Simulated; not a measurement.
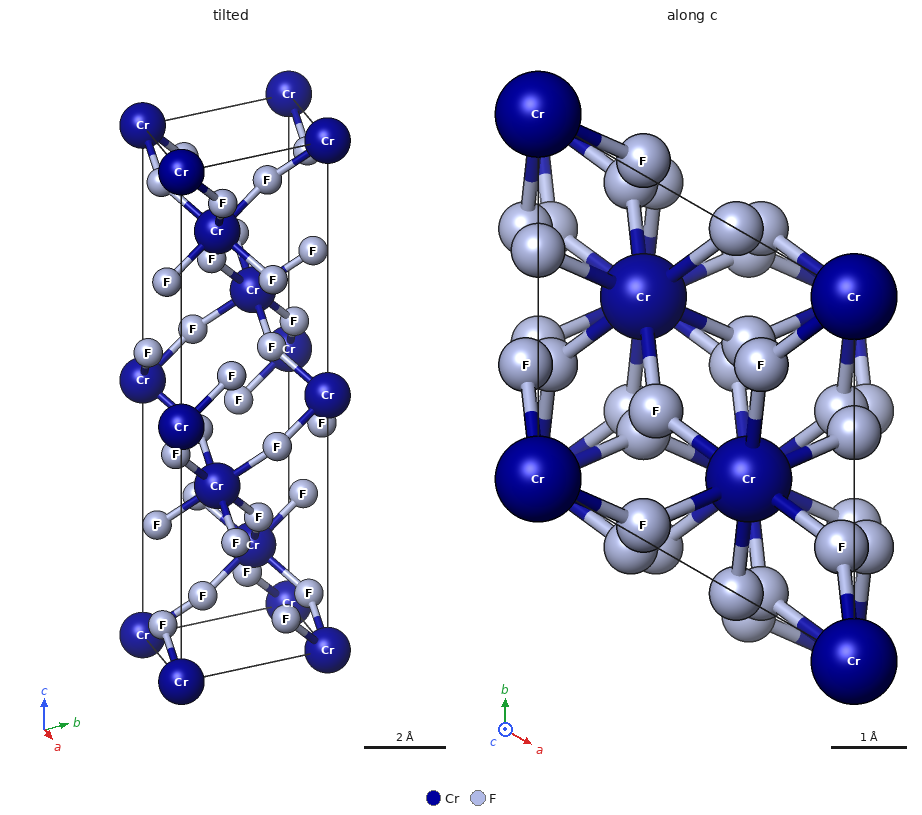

This ball-and-stick model is shown slightly off an axis and along the c axis. The conventional unit cell is outlined; an atom on or near a face, edge or corner is repeated at each equivalent position. Cell: a = 4.87 Å, b = 4.87 Å, c = 13.11 Å, α = 90.00°, β = 90.00°, γ = 120.00°.

Note that this is a measured structure from the Crystallography Open Database, scaled to 97.4 % of the listed volume, and that it hasn't been relaxed. It was run through an electronic-structure code as a DFT input.

Q: Summary of the structure:

A: The structure is one of CrF₃. Its lattice is rhombohedral (trigonal R), its space group R-3c (No. 167). There are 24 atoms in the cell: 6 Cr, 18 F. Each Cr atom is coordinated by six F in an octahedral arrangement at about 1.9 Å. Each F has two Cr in a bent arrangement at about 1.9 Å. The bonds build a three-dimensional framework.

Calculation details: DFT, PAW plane waves, r2SCAN; plane waves up to 500 eV, k-points about 0.31 Å⁻¹ apart, cold smearing of 0.13 eV, collinear spins.

Q: Which atoms carry magnetic moments in this run, and how do they order?

A: The state reached is antiferromagnetic. Sizes: Cr 2.3 μB; net moment 0.0 μB in the run's cell of 8 atoms.

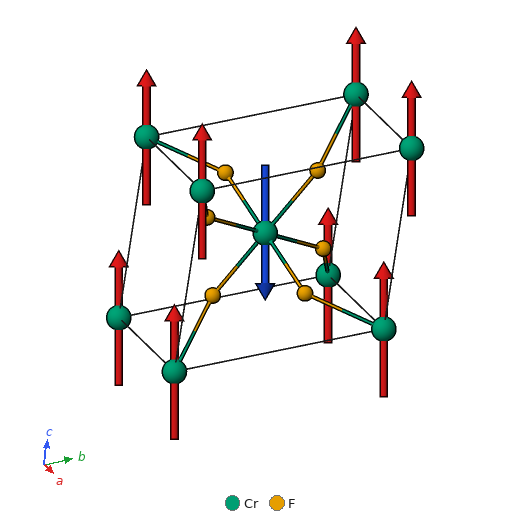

Site moments above 0.25 μB as arrows, small induced ones on non-metal atoms left out (red along the largest or up, blue against, purple across). The run's cell of 8 atoms is drawn in a reduced setting, so axes and origin can differ from the first picture.

Q: Is the electronic structure metallic or gapped?

A: An insulator at this level, with a gap of 3.07 eV on the k-mesh.

Q: Give the Bader charge of each element.

A: Cr +2.08 e; F -0.69 e.

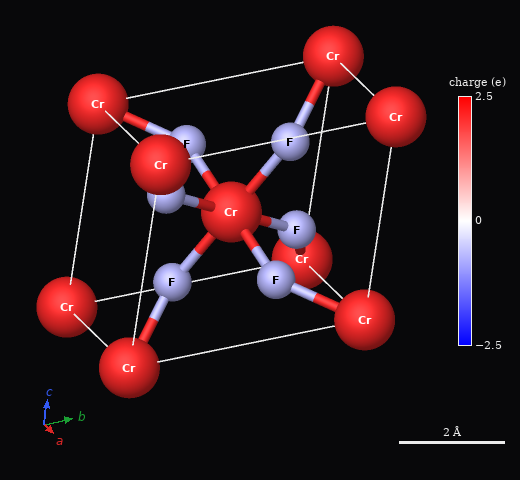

The atoms coloured by those charges. The run's cell of 8 atoms is drawn in a reduced setting, so axes and origin can differ from the first picture.

Q: Is this the optimised geometry for these settings?

A: No. The largest force is 0.24 eV/Å, on F. The pressure is 5.8 GPa, so the cell would expand.

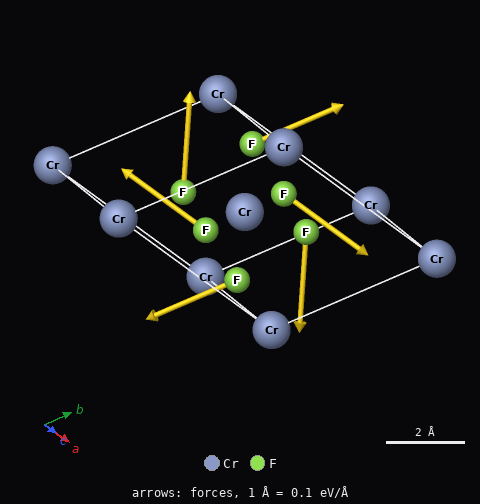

The forces as arrows. The run's cell of 8 atoms is drawn in a reduced setting, so axes and origin can differ from the first picture.

Run time: the run behind this (8 atoms in its input) took 1.8 min of wall time on one thread (processor not recorded). The program was a development build.
